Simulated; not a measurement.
Here is a crystal structure:

```
CELL_PARAMETERS angstrom
3.29055 0.00000 0.00000
0.00000 3.29055 0.00000
0.00000 0.00000 4.51800
ATOMIC_POSITIONS crystal
Hf 0.00000 0.00000 0.00000
N 0.00000 0.00000 0.50000
Hf 0.50000 0.50000 0.50000
N 0.50000 0.50000 0.00000
```

Describe what this structure looks like.

Answer. The formula is HfN. Its lattice is body-centred tetragonal, its space group I4/mmm (No. 139). Counting shared atoms by their share gives 2 Hf, 2 N, or 4 atoms. Around each Hf lie six N in an octahedral arrangement at 2.26 to 2.33 Å. About every N there are six Hf in an octahedral arrangement at 2.26 to 2.33 Å. Not all metal-metal contacts are counted. The bonds build a three-dimensional framework.

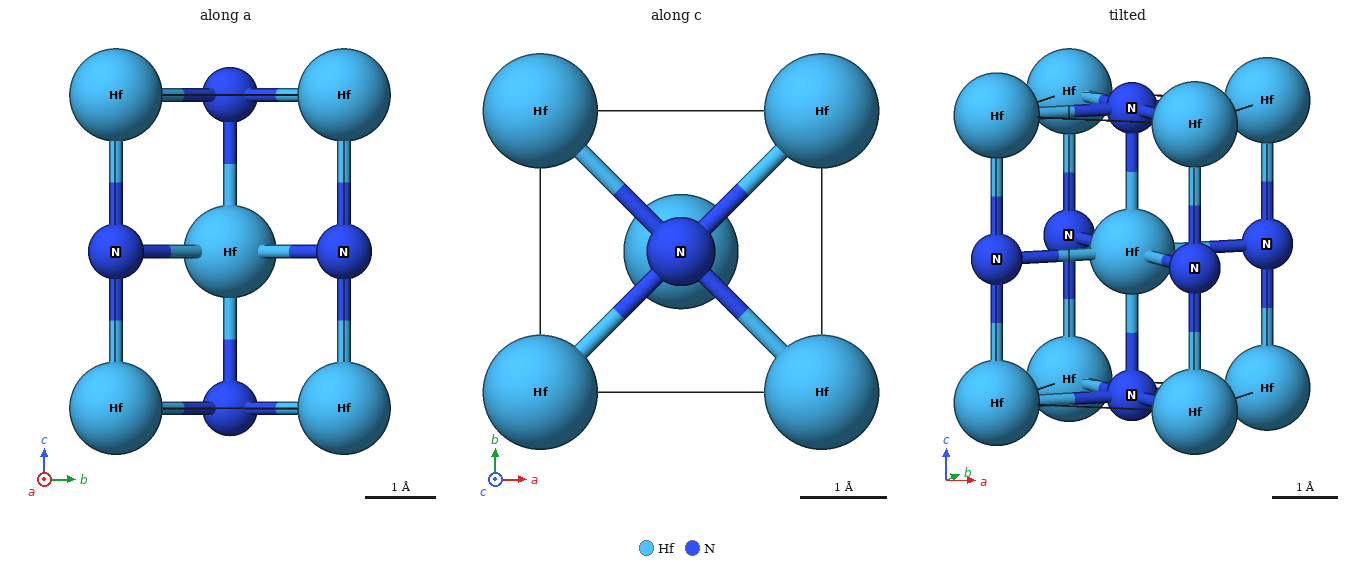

The figure gives a ball-and-stick picture of the atoms, viewed along the a axis, along the c axis and slightly off an axis. The conventional unit cell is drawn as a box.

The starting point was a structure as deposited in the Crystallography Open Database. The cell was then strained or its atoms displaced on purpose. It went into a calculation with the program.

At this level of theory the run's own cell isn't at rest (stretched, at -9 GPa), so its distances can differ from those at equilibrium, the more so the softer the solid.

Time and hardware: the PBE single point behind this (2 atoms in its input) took 20 s of wall time on one thread of Arm Neoverse N1, with a peak memory of 0.46 GiB. Command: `dft run input.yaml --threads 1 --pin off --max-ram 2560MiB --backend cpu --events-out ev --progress --plain --runs-dir out`. The host was shared, and the program was a development build.
